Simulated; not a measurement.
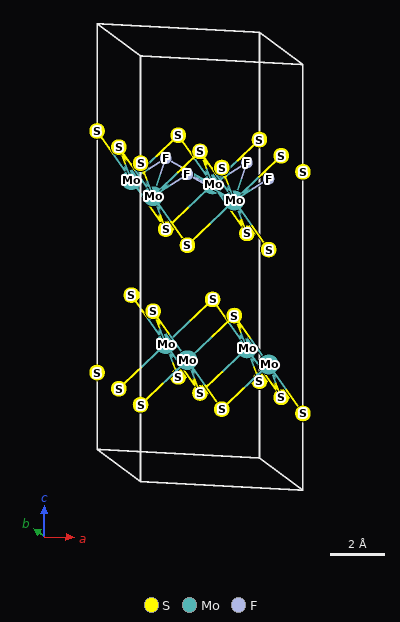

**Figure 1.** The input geometry (ball-and-stick view of the 2 × 2 repeat of the cell, with the vacuum cut short, seen slightly off an axis). An atom can appear more than once, as a periodic image.

# Run report: Mo2S4F, geometry relaxation (part 1 of 2)

System: Mo2S4F (slab, 7 atoms in the cell).
Method: DFT PBE+D3(BJ), scalar-relativistic, plane waves, PAW, no spin polarisation.

The structure derives from an entry of the Crystallography Open Database. The input holds or restrains some coordinates. It belongs to a series of runs on one base structure; here: F put at a hollow S-S-S site.

Output:
```
Engine: dft, x86_64-unknown-linux-gnu
Pseudopotentials: kind: paw
Pseudopotential: S, paw, valence charge 6, recommended cutoff 420 eV (normal), S.paw
Pseudopotential: Mo, paw, valence charge 14, recommended cutoff 420 eV (normal), Mo.paw
Pseudopotential: F, paw, valence charge 7, recommended cutoff 420 eV (normal), F.paw
Functional definition: PBE
  parameter kappa = 0.804
  parameter beta = 0.06672455060314922
  exchange = pbe_x(kappa = kappa, mu = beta*pi^2/3)
  correlation = pbe_c(beta = beta)
Crystal: 7 atoms, lattice volume = 239.488 Å³
Basis set: ecut = 420 eV, 4643 PW (Γ), exchange–correlation on 48×48×384 points (8 copies of the dense FFT grid, shifted against one another)
Bands: 37, of which v1, the nominal top of the filled ones, is band 30 counted from 1 (29 counted from 0)
Symmetry: 6 space group operations
Space group: P3m1 (ITA 156), of the structure as read, at distance tolerance 6.2e-5 Å
k-points: 12 of 81 (time reversal used)
Non-local potential: S, projectors of the file, l = 0: 2, l = 1: 2, l = 2: 2
Non-local potential: Mo, projectors of the file, l = 0: 3, l = 1: 2, l = 2: 2, l = 3: 1
Non-local potential: F, projectors of the file, l = 0: 2, l = 1: 2, l = 2: 1
PAW form: soft (Blöchl's): semilocal exchange-correlation on the pseudo side does not see the compensation charge
PAW one-centre angular grid: S, 110 points (default); XC on 64 Gauss nodes
PAW one-centre angular grid: Mo, 590 points (default); XC on 64 Gauss nodes
PAW one-centre angular grid: F, 110 points (default); XC on 64 Gauss nodes
Initial density: superposition of atomic densities (neutral atoms: chi_scale 0, normalization atom), corrected by the library's trained network
Initial wavefunctions: pseudopotential atomic-orbital guess
Functional: x = pbe(κ = 0.804, μ = 0.2195149727645171), c = pbe(β = 0.06672455060314922)
SCF iter   1: F=—  HF=-14326.179517 eV  |F-HF|=—  |Δ(HF+E_count)|=         —  Δρ=1.87e-2  dr2=1.83e1  ethr=1.77e-3  p=0.072 e·Å  D=5.44e-2 V/Å  ΔV_dip=-1.53 eV  dr2_dipole=7.41e0  V_vac-E_F(+/−)=4.19/5.72 eV  ⟨swp⟩=9.5  Hψ=2548  notcnv=0
efield: sawtooth ramp at fractional position 0.9449 (placed from the atoms, in the widest stretch of the axis that holds none; the zero of the levels goes with the place), width 0.0400; the density the first Hamiltonian is built on has a dipole p = 0.072 e·Å; the dipole correction subtracts the counter field D = 5.44e-2 V/Å, which shifts the + side's vacuum level by -1.53 eV against the − side's; the planar-averaged density in the ramp window peaks in size at 7.5e-6 e/Å³
preconditioner: auto → LDOS  [insulator: Δε(μ)=0.226 eV  Ē_g=8.374 eV  σ=0.100 eV  W_gap=0.89  n_scr=18 (ndim 8)  ℏωp=15.4 eV  f_vac=0.554  D(μ)=0.83/eV (n_scr^D=6)  ε∞_Penn≈4.4  β→1.0]
SCF iter   2: F=—  HF=-14356.577307 eV  |F-HF|=—  |Δ(HF+E_count)|=    3.04e1  Δρ=1.46e-1  dr2=1.70e3  ethr=1.77e-3  p=-0.425 e·Å  D=-3.21e-1 V/Å  ΔV_dip=9.05 eV  dr2_dipole=7.18e2  V_vac-E_F(+/−)=10.81/1.76 eV  ⟨swp⟩=8.0  Hψ=1333  notcnv=0  defer=16  recentre
SCF iter   3: F=—  HF=-14325.934228 eV  |F-HF|=—  |Δ(HF+E_count)|=    3.06e1  Δρ=1.47e-2  dr2=1.20e1  ethr=1.77e-3  p=0.057 e·Å  D=4.32e-2 V/Å  ΔV_dip=-1.22 eV  dr2_dipole=4.91e0  V_vac-E_F(+/−)=4.30/5.52 eV  ⟨swp⟩=4.8  Hψ=1113  notcnv=0  defer=21
SCF iter   4: F=—  HF=-14325.724467 eV  |F-HF|=—  |Δ(HF+E_count)|=   2.10e-1  Δρ=6.17e-3  dr2=1.93e0  ethr=1.77e-3  p=0.001 e·Å  D=1.11e-3 V/Å  ΔV_dip=-0.03 eV  dr2_dipole=6.44e-1  V_vac-E_F(+/−)=4.96/4.99 eV  ⟨swp⟩=2.8  Hψ=609  notcnv=0  defer=24
SCF iter   5: F=—  HF=-14325.681795 eV  |F-HF|=—  |Δ(HF+E_count)|=   4.27e-2  Δρ=4.40e-3  dr2=5.78e-1  ethr=1.77e-3  p=0.018 e·Å  D=1.34e-2 V/Å  ΔV_dip=-0.38 eV  dr2_dipole=1.55e-1  V_vac-E_F(+/−)=4.77/5.14 eV  ⟨swp⟩=1.7  Hψ=541  notcnv=0  defer=21
SCF iter   6: F=—  HF=-14325.670875 eV  |F-HF|=—  |Δ(HF+E_count)|=   1.09e-2  Δρ=3.58e-3  dr2=6.05e-2  ethr=9.79e-4  p=0.026 e·Å  D=1.97e-2 V/Å  ΔV_dip=-0.56 eV  dr2_dipole=1.56e-2  V_vac-E_F(+/−)=4.72/5.27 eV  ⟨swp⟩=1.7  Hψ=528  notcnv=0  defer=20
SCF iter   7: F=—  HF=-14325.663885 eV  |F-HF|=—  |Δ(HF+E_count)|=   6.99e-3  Δρ=1.26e-3  dr2=5.56e-2  ethr=1.03e-4  p=0.020 e·Å  D=1.50e-2 V/Å  ΔV_dip=-0.42 eV  dr2_dipole=2.06e-2  V_vac-E_F(+/−)=4.77/5.19 eV  ⟨swp⟩=2.0  Hψ=601  notcnv=0  defer=20
SCF iter   8: F=—  HF=-14325.663247 eV  |F-HF|=—  |Δ(HF+E_count)|=   6.38e-4  Δρ=8.54e-4  dr2=3.37e-2  ethr=9.43e-5  p=0.020 e·Å  D=1.51e-2 V/Å  ΔV_dip=-0.43 eV  dr2_dipole=1.32e-2  V_vac-E_F(+/−)=4.77/5.20 eV  ⟨swp⟩=1.2  Hψ=455  notcnv=0  defer=20
SCF iter   9: F=—  HF=-14325.662655 eV  |F-HF|=—  |Δ(HF+E_count)|=   5.92e-4  Δρ=4.12e-4  dr2=7.52e-3  ethr=5.71e-5  p=0.021 e·Å  D=1.59e-2 V/Å  ΔV_dip=-0.45 eV  dr2_dipole=3.00e-3  V_vac-E_F(+/−)=4.76/5.21 eV  ⟨swp⟩=1.4  Hψ=457  notcnv=0  defer=20
SCF iter  10: F=—  HF=-14325.662507 eV  |F-HF|=—  |Δ(HF+E_count)|=   1.48e-4  Δρ=7.19e-5  dr2=7.61e-5  ethr=1.27e-5  p=0.022 e·Å  D=1.65e-2 V/Å  ΔV_dip=-0.46 eV  dr2_dipole=2.47e-5  V_vac-E_F(+/−)=4.75/5.22 eV  ⟨swp⟩=1.7  Hψ=506  notcnv=0  defer=20
SCF iter  11: F=-14325.662506 eV  HF=-14325.662522 eV  |F-HF|=1.57e-5  |Δ(HF+E_count)|=   1.50e-5  Δρ=4.73e-5  dr2=1.54e-5  ethr=3.81e-8  p=0.022 e·Å  D=1.65e-2 V/Å  ΔV_dip=-0.47 eV  dr2_dipole=1.29e-6  V_vac-E_F(+/−)=4.75/5.22 eV  ⟨swp⟩=22.8  Hψ=5607  notcnv=0
SCF 1 converged in 11 iterations: F = -14325.662506 eV  dr2 = 1.54e-5
  greatest PAW one-centre occupation: 0.998 electrons in one spin orbital (limit 2), on the Mo atom at site 4 (counted from 0), in its partial waves of l = 0
relax step   1: F+E_penalty+E_count = -14325.66250596 eV  Δ(F+E_penalty+E_count) = +0.000e0 eV  max|allowed force component| = 4.714e0 eV/Å  Δτ_max = 0.0000 Å  (11 SCF iters, dr2 threshold 2.25e-5 eV, accepted)
Initial density: handed on by an earlier stage of this run
Initial wavefunctions: those handed on with the density
iter 1 solved again at ethr=5.30e-4 eV; its pass at ethr=3.10e-3 eV (dr2=3.13e-1 eV) is discarded
SCF iter   1: F=—  HF=-14326.456816 eV  |F-HF|=—  |Δ(HF+E_count)|=         —  Δρ=8.07e-3  dr2=3.30e-1  ethr=5.30e-4  p=0.022 e·Å  D=1.65e-2 V/Å  ΔV_dip=-0.47 eV  dr2_dipole=8.68e-3  V_vac-E_F(+/−)=4.71/5.18 eV  ⟨swp⟩=1.8  Hψ=1886  notcnv=0  defer=14
efield: sawtooth ramp at fractional position 0.9449 (handed on by an earlier solve), width 0.0400; the density the first Hamiltonian is built on has a dipole p = 0.022 e·Å; the dipole correction subtracts the counter field D = 1.65e-2 V/Å, which shifts the + side's vacuum level by -0.47 eV against the − side's; the planar-averaged density in the ramp window peaks in size at 3.4e-6 e/Å³
preconditioner: auto → LDOS  [metal: Δε(μ)=0.046 eV  Ē_g=8.070 eV  σ=0.100 eV  W_gap=0.24  n_scr=18 (ndim 8)  ℏωp=15.4 eV  f_vac=0.548  D(μ)=3.70/eV (n_scr^D=14)  β→1.0]
SCF iter   2: F=—  HF=-14326.432631 eV  |F-HF|=—  |Δ(HF+E_count)|=   2.42e-2  Δρ=4.55e-3  dr2=7.74e-2  ethr=5.30e-4  p=0.002 e·Å  D=1.25e-3 V/Å  ΔV_dip=-0.04 eV  dr2_dipole=3.80e-4  V_vac-E_F(+/−)=5.18/5.21 eV  ⟨swp⟩=2.5  Hψ=734  notcnv=0  defer=14
SCF iter   3: F=—  HF=-14326.419479 eV  |F-HF|=—  |Δ(HF+E_count)|=   1.32e-2  Δρ=1.40e-3  dr2=1.32e-2  ethr=1.31e-4  p=0.010 e·Å  D=7.45e-3 V/Å  ΔV_dip=-0.21 eV  dr2_dipole=4.26e-4  V_vac-E_F(+/−)=4.99/5.20 eV  ⟨swp⟩=2.2  Hψ=782  notcnv=0  defer=16
SCF iter   4: F=—  HF=-14326.417995 eV  |F-HF|=—  |Δ(HF+E_count)|=   1.48e-3  Δρ=3.77e-4  dr2=9.14e-4  ethr=2.24e-5  p=0.008 e·Å  D=6.06e-3 V/Å  ΔV_dip=-0.17 eV  dr2_dipole=9.43e-6  V_vac-E_F(+/−)=5.04/5.21 eV  ⟨swp⟩=2.0  Hψ=643  notcnv=0  defer=16
SCF iter   5: F=-14326.417911 eV  HF=-14326.417933 eV  |F-HF|=2.15e-5  |Δ(HF+E_count)|=   6.18e-5  Δρ=5.22e-5  dr2=2.79e-5  ethr=1.69e-7  p=0.008 e·Å  D=5.93e-3 V/Å  ΔV_dip=-0.17 eV  dr2_dipole=2.10e-6  V_vac-E_F(+/−)=5.04/5.21 eV  ⟨swp⟩=20.8  Hψ=5617  notcnv=0
SCF 2 converged in 5 iterations: F = -14326.417911 eV  dr2 = 2.79e-5
relax step   2: F+E_penalty+E_count = -14326.41791123 eV  Δ(F+E_penalty+E_count) = -7.554e-1 eV  max|allowed force component| = 4.180e0 eV/Å  Δτ_max = 0.1985 Å  (5 SCF iters, dr2 threshold 1.00e-4 eV, accepted)
[... from here on the SCF iterations and repeated set-up lines of each step are left out, up to the last step ...]
SCF 3 converged in 6 iterations: F = -14327.565611 eV  dr2 = 7.83e-6
relax step   3: F+E_penalty+E_count = -14327.56561063 eV  Δ(F+E_penalty+E_count) = -1.148e0 eV  max|allowed force component| = 4.249e0 eV/Å  Δτ_max = 0.1950 Å  (6 SCF iters, dr2 threshold 1.00e-4 eV, accepted)
SCF 4 converged in 7 iterations: F = -14328.578471 eV  dr2 = 1.21e-5
relax step   4: F+E_penalty+E_count = -14328.57847118 eV  Δ(F+E_penalty+E_count) = -1.013e0 eV  max|allowed force component| = 4.250e0 eV/Å  Δτ_max = 0.1992 Å  (7 SCF iters, dr2 threshold 1.00e-4 eV, accepted)
SCF 5 converged in 6 iterations: F = -14329.589238 eV  dr2 = 2.36e-5
relax step   5: F+E_penalty+E_count = -14329.58923792 eV  Δ(F+E_penalty+E_count) = -1.011e0 eV  max|allowed force component| = 3.085e0 eV/Å  Δτ_max = 0.1950 Å  (6 SCF iters, dr2 threshold 1.00e-4 eV, accepted)
SCF 6 converged in 7 iterations: F = -14330.212322 eV  dr2 = 1.43e-5
relax step   6: F+E_penalty+E_count = -14330.21232159 eV  Δ(F+E_penalty+E_count) = -6.231e-1 eV  max|allowed force component| = 1.849e0 eV/Å  Δτ_max = 0.1950 Å  (7 SCF iters, dr2 threshold 1.00e-4 eV, accepted)
SCF 7 converged in 5 iterations: F = -14330.511151 eV  dr2 = 2.40e-5
relax step   7: F+E_penalty+E_count = -14330.51115140 eV  Δ(F+E_penalty+E_count) = -2.988e-1 eV  max|allowed force component| = 1.455e0 eV/Å  Δτ_max = 0.1949 Å  (5 SCF iters, dr2 threshold 1.00e-4 eV, accepted)
SCF 8 converged in 6 iterations: F = -14330.719270 eV  dr2 = 3.18e-5
relax step   8: F+E_penalty+E_count = -14330.71926952 eV  Δ(F+E_penalty+E_count) = -2.081e-1 eV  max|allowed force component| = 1.347e0 eV/Å  Δτ_max = 0.2000 Å  (6 SCF iters, dr2 threshold 1.00e-4 eV, accepted)
SCF 9 converged in 6 iterations: F = -14330.937668 eV  dr2 = 5.91e-5
relax step   9: F+E_penalty+E_count = -14330.93766770 eV  Δ(F+E_penalty+E_count) = -2.184e-1 eV  max|allowed force component| = 4.799e-1 eV/Å  Δτ_max = 0.1949 Å  (6 SCF iters, dr2 threshold 1.00e-4 eV, accepted)
SCF 10 converged in 8 iterations: F = -14331.034207 eV  dr2 = 4.35e-6
relax step  10: F+E_penalty+E_count = -14331.03420668 eV  Δ(F+E_penalty+E_count) = -9.654e-2 eV  max|allowed force component| = 3.441e-1 eV/Å  Δτ_max = 0.1947 Å  (8 SCF iters, dr2 threshold 2.92e-5 eV, accepted)
SCF 11 converged in 8 iterations: F = -14331.087399 eV  dr2 = 6.49e-6
relax step  11: F+E_penalty+E_count = -14331.08739922 eV  Δ(F+E_penalty+E_count) = -5.319e-2 eV  max|allowed force component| = 2.686e-1 eV/Å  Δτ_max = 0.1993 Å  (8 SCF iters, dr2 threshold 1.50e-5 eV, accepted)
SCF 12 converged in 8 iterations: F = -14331.122353 eV  dr2 = 9.74e-6
relax step  12: F+E_penalty+E_count = -14331.12235313 eV  Δ(F+E_penalty+E_count) = -3.495e-2 eV  max|allowed force component| = 1.235e-1 eV/Å  Δτ_max = 0.2000 Å  (8 SCF iters, dr2 threshold 3.71e-5 eV, accepted)
SCF 13 converged in 9 iterations: F = -14331.140057 eV  dr2 = 6.56e-7
relax step  13: F+E_penalty+E_count = -14331.14005659 eV  Δ(F+E_penalty+E_count) = -1.770e-2 eV  max|allowed force component| = 5.084e-2 eV/Å  Δτ_max = 0.1946 Å  (9 SCF iters, dr2 threshold 3.23e-6 eV, accepted)
SCF 14 converged in 11 iterations: F = -14331.146585 eV  dr2 = 2.90e-8
relax step  14: F+E_penalty+E_count = -14331.14658466 eV  Δ(F+E_penalty+E_count) = -6.528e-3 eV  max|allowed force component| = 1.007e-1 eV/Å  Δτ_max = 0.1978 Å  (11 SCF iters, accepted)
SCF 15 converged in 7 iterations: F = -14331.147109 eV  dr2 = 5.75e-7
relax step  15: F+E_penalty+E_count = -14331.14710913 eV  Δ(F+E_penalty+E_count) = -5.245e-4 eV  max|allowed force component| = 3.146e-2 eV/Å  Δτ_max = 0.0391 Å  (7 SCF iters, dr2 threshold 1.72e-6 eV, accepted)
SCF iter   1: F=—  HF=-14331.147148 eV  |F-HF|=—  |Δ(HF+E_count)|=         —  Δρ=4.51e-4  dr2=3.90e-3  ethr=3.61e-6  p=-0.087 e·Å  D=-6.54e-2 V/Å  ΔV_dip=1.84 eV  dr2_dipole=3.28e-4  V_vac-E_F(+/−)=7.05/5.21 eV  ⟨swp⟩=2.2  Hψ=845  notcnv=0
efield: sawtooth ramp at fractional position 0.9449 (handed on by an earlier solve), width 0.0400; the density the first Hamiltonian is built on has a dipole p = -0.087 e·Å; the dipole correction subtracts the counter field D = -6.54e-2 V/Å, which shifts the + side's vacuum level by +1.84 eV against the − side's; the planar-averaged density in the ramp window peaks in size at 3.1e-6 e/Å³
preconditioner: auto → LDOS  [metal: Δε(μ)=0.004 eV  Ē_g=7.080 eV  σ=0.100 eV  W_gap=0.02  n_scr=18 (ndim 8)  ℏωp=15.4 eV  f_vac=0.462  D(μ)=8.78/eV (n_scr^D=88)  β→1.0]
SCF iter   2: F=—  HF=-14331.147079 eV  |F-HF|=—  |Δ(HF+E_count)|=   6.90e-5  Δρ=1.17e-4  dr2=1.11e-4  ethr=3.61e-6  p=-0.086 e·Å  D=-6.53e-2 V/Å  ΔV_dip=1.84 eV  dr2_dipole=4.48e-6  V_vac-E_F(+/−)=7.05/5.21 eV  ⟨swp⟩=1.2  Hψ=543  notcnv=0
SCF iter   3: F=—  HF=-14331.147076 eV  |F-HF|=—  |Δ(HF+E_count)|=   2.45e-6  Δρ=6.57e-5  dr2=2.01e-5  ethr=1.88e-7  p=-0.087 e·Å  D=-6.54e-2 V/Å  ΔV_dip=1.84 eV  dr2_dipole=9.38e-8  V_vac-E_F(+/−)=7.05/5.21 eV  ⟨swp⟩=2.9  Hψ=660  notcnv=0
SCF iter   4: F=—  HF=-14331.147134 eV  |F-HF|=—  |Δ(HF+E_count)|=   5.81e-5  Δρ=2.44e-5  dr2=2.32e-6  ethr=3.40e-8  p=-0.087 e·Å  D=-6.54e-2 V/Å  ΔV_dip=1.84 eV  dr2_dipole=2.70e-8  V_vac-E_F(+/−)=7.05/5.21 eV  ⟨swp⟩=2.0  Hψ=617  notcnv=0
SCF iter   5: F=—  HF=-14331.147135 eV  |F-HF|=—  |Δ(HF+E_count)|=   3.73e-7  Δρ=1.39e-5  dr2=7.69e-7  ethr=3.93e-9  p=-0.087 e·Å  D=-6.54e-2 V/Å  ΔV_dip=1.84 eV  dr2_dipole=1.45e-8  V_vac-E_F(+/−)=7.05/5.21 eV  ⟨swp⟩=1.8  Hψ=508  notcnv=0
SCF iter   6: F=—  HF=-14331.147135 eV  |F-HF|=—  |Δ(HF+E_count)|=   9.05e-8  Δρ=6.84e-6  dr2=2.86e-7  ethr=1.30e-9  p=-0.087 e·Å  D=-6.54e-2 V/Å  ΔV_dip=1.84 eV  dr2_dipole=5.22e-8  V_vac-E_F(+/−)=7.05/5.21 eV  ⟨swp⟩=2.0  Hψ=611  notcnv=0
SCF iter   7: F=—  HF=-14331.147135 eV  |F-HF|=—  |Δ(HF+E_count)|=   2.94e-8  Δρ=3.39e-6  dr2=1.54e-7  ethr=4.85e-10  p=-0.087 e·Å  D=-6.54e-2 V/Å  ΔV_dip=1.84 eV  dr2_dipole=1.57e-8  V_vac-E_F(+/−)=7.05/5.21 eV  ⟨swp⟩=2.3  Hψ=627  notcnv=0
SCF iter   8: F=-14331.147135 eV  HF=-14331.147135 eV  |F-HF|=3.54e-9  |Δ(HF+E_count)|=   2.23e-8  Δρ=9.87e-7  dr2=4.14e-9  ethr=1.69e-10  p=-0.087 e·Å  D=-6.54e-2 V/Å  ΔV_dip=1.84 eV  dr2_dipole=1.68e-10  V_vac-E_F(+/−)=7.05/5.21 eV  ⟨swp⟩=12.7  Hψ=3366  notcnv=0
SCF 16 converged in 8 iterations: F = -14331.147135 eV  dr2 = 4.14e-9
relax step  16: F+E_penalty+E_count = -14331.14713486 eV  Δ(F+E_penalty+E_count) = -2.573e-5 eV  max|allowed force component| = 9.428e-3 eV/Å  Δτ_max = 0.0050 Å  (8 SCF iters, accepted)
```

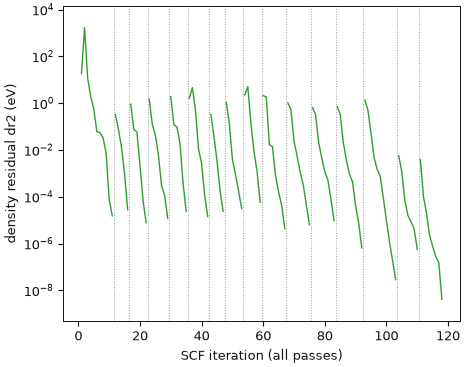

**Figure 2.** Convergence of the self-consistent field: density residual dr2 against the SCF iteration. The dotted lines part the SCF passes of the relaxation: geometry steps, rejected trials and re-solves on a re-selected basis. The 16 passes take 5 to 11 iterations each, 118 in all.

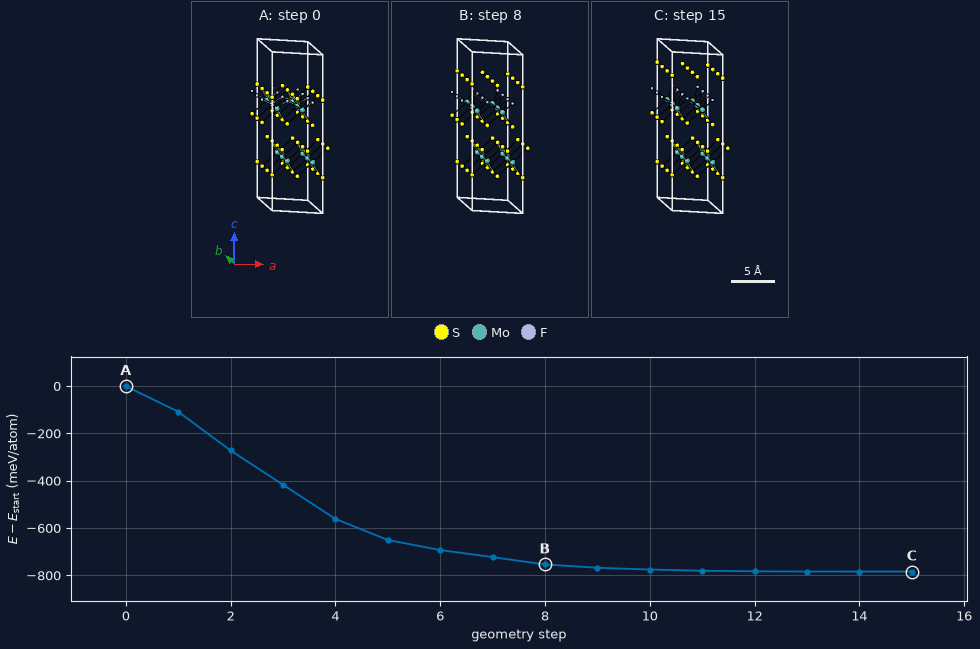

**Figure 3.** Frames of the restrained relaxation (ball-and-stick view of the 2 × 3 repeat of the cell, with the vacuum cut short, with bonded neighbours outside it, seen slightly off an axis) above the curves, on which the letters mark them (the first geometry is step 0 here and step 1 in the log).

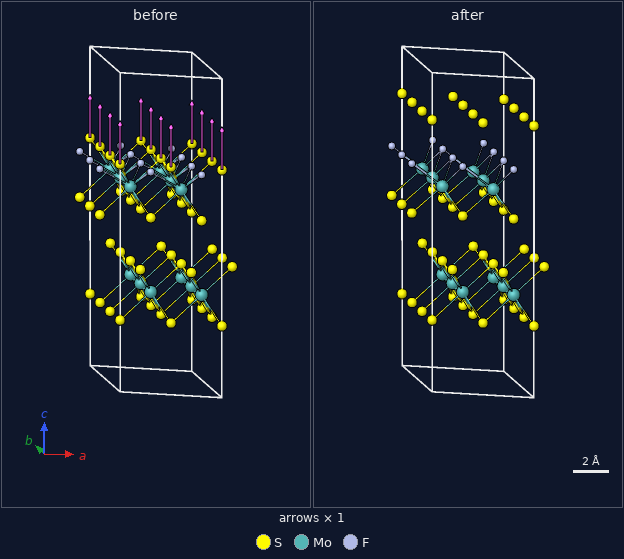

**Figure 4.** Before (left) and after (right) the restrained relaxation, at one scale (ball-and-stick view of the 2 × 3 repeat of the cell, with the vacuum cut short, with bonded neighbours outside it, seen slightly off an axis). The pink arrows give the displacements, at true length. The energy falls by 784 meV per atom in 15 geometry steps. Largest force component left free by the constraints: 4.7 eV/Å at the start, 0.0094 eV/Å at the end. The largest move is that of S6, 2.60 Å. By element the largest moves are S 2.60 Å, F 0.32 Å, Mo 0.02 Å. The lattice vectors keep their values. Among the contacts that change: Mo5–S6 2.420 → 4.566 Å, Mo5–F7 2.111 → 2.281 Å, S4–Mo5 2.419 → 2.363 Å. Near contacts open: Mo5–S6 (2.42 → 4.57 Å). Among the angles that change: Mo5–F7–Mo5 95.8° → 86.8°, F7–Mo5–F7 95.8° → 86.8°, S4–Mo5–F7 72.6° → 77.6°. (Atoms are counted from 1 in the order of the input.)

```
SCF converged after 8 iterations
Free energy (F): -14331.147135 eV
Harris-Foulkes:  -14331.147135 eV  (|F-HF|=3.54e-9)
Internal energy: -14331.103234 eV  (E = F + TS)
E sigma→0 (E₀):  -14331.125184 eV
Entropy (-TS):   -0.043901 eV (-6.272 meV/atom)
Fermi energy:    2.050403 eV
Dipole field:    D = -0.065389 V/Å  (p = -0.086542 e·Å, saw-weighted, corrected)
Work function:   Φ+ = 7.0481 eV   Φ− = 5.2065 eV
Levels:          The Fermi level and band energies are counted from a zero that moves with the ramp; work functions are not
--- Per-component energies (eV) ---
  E_band       = -839.660907
  E_kinetic    = 1507.948340
  E_local      = -55334.386689  (includes V_loc(G=0)·N_el)
  E_nonlocal   = 473.980319
  E_hartree    = 26893.021390
  E_xc         = -830.536664
  E_vxc        = -903.851388  (∫ρ·V_xc dr)
  E_paw        = -9003.220053  (= ΣΔE_a)
  E_vpaw       = -372.493146  (= ΣTr[D̂ρ^β])
  E_aug_tail   = 0.002156  (compensation charges beyond the density's cutoff)
  E_efield     = 0.002829  (sawtooth field / dipole correction)
  E_vefield    = 3.087718  (∫n·V_field dr)
  E_ewald      = 21964.254242
  E_disp       = -2.169106  (pairwise vdW)
  E_smearing   = -0.043901  (= −TS)
  E_closure    = 0.000000  (closes the sum)
  Σ components = -14331.147135   (vs F -14331.147135, Δ=0.00e0)
```

The PBE+D3(BJ) relaxation behind this (7 atoms in its input) took 99 s of wall time on 2 threads of AMD EPYC 7R43 (Zen 3), with a peak memory of 0.56 GiB. Command: `dft run input.yaml --threads 2 --pin off --max-ram 5120MiB --backend cpu --events-out ev --progress --plain --runs-dir out`. The host was shared, and the program was a development build.
